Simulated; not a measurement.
Read the following structure.

```
Ti O
1.0
     5.15296    0.00000    0.00000
    -2.57648    4.46260    0.00000
     0.00000    0.00000    9.45500
Ti O
12 4
Direct
  0.33394 0.00746 0.11881
  0.99254 0.32649 0.11881
  0.67351 0.66606 0.11881
  0.99254 0.66606 0.38119
  0.67351 0.00746 0.38119
  0.33394 0.32649 0.38119
  0.66606 0.99254 0.88119
  0.00746 0.67351 0.88119
  0.32649 0.33394 0.88119
  0.00746 0.33394 0.61881
  0.32649 0.99254 0.61881
  0.66606 0.67351 0.61881
  0.66667 0.33333 0.25000
  0.33333 0.66667 0.75000
  0.00000 0.00000 0.25000
  0.00000 0.00000 0.75000
```

What crystal do these data define?

Answer. It has the composition Ti3O. It takes space group P-31c (No. 163) on a primitive hexagonal lattice. Atoms per cell: 16 (12 Ti, 4 O). Within bonding distance, the neighbour counts come to Ti 14 and O 6.

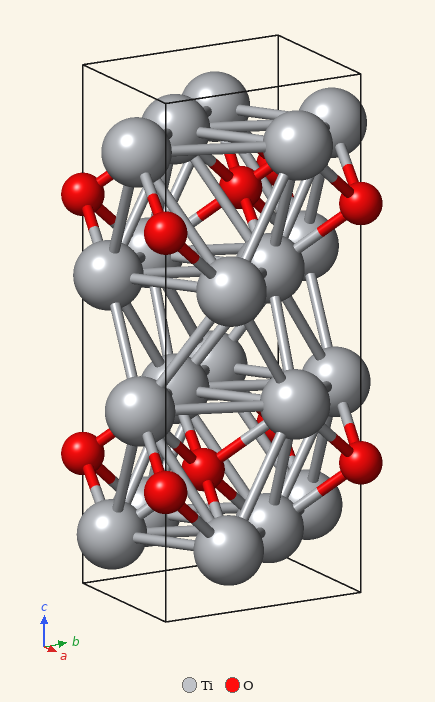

Crystal structure, ball-and-stick style, seen slightly off an axis. The conventional unit cell is drawn as a box. Colours: titanium light grey, oxygen red.

The structure comes from a structure based on an entry of the Crystallography Open Database. It was relaxed at fixed volume with DFT PBEsol, scalar-relativistic, plane waves, PAW.

At this level of theory the run's own cell isn't at rest (stretched, at -5 GPa), so its distances can differ from those at equilibrium, the more so the softer the solid.

Timing: the PBEsol fixed-volume relaxation behind this (16 atoms in its input) took 2.1 min of wall time on 4 threads of virtual AMD Turin (Zen 5), with a peak memory of 1.6 GiB. Launch command: `dft run input.yaml --threads 4 --pin off --max-ram 10240MiB --backend cpu --events-out ev --progress --plain --runs-dir out`. The host was shared, and the program was a development build.
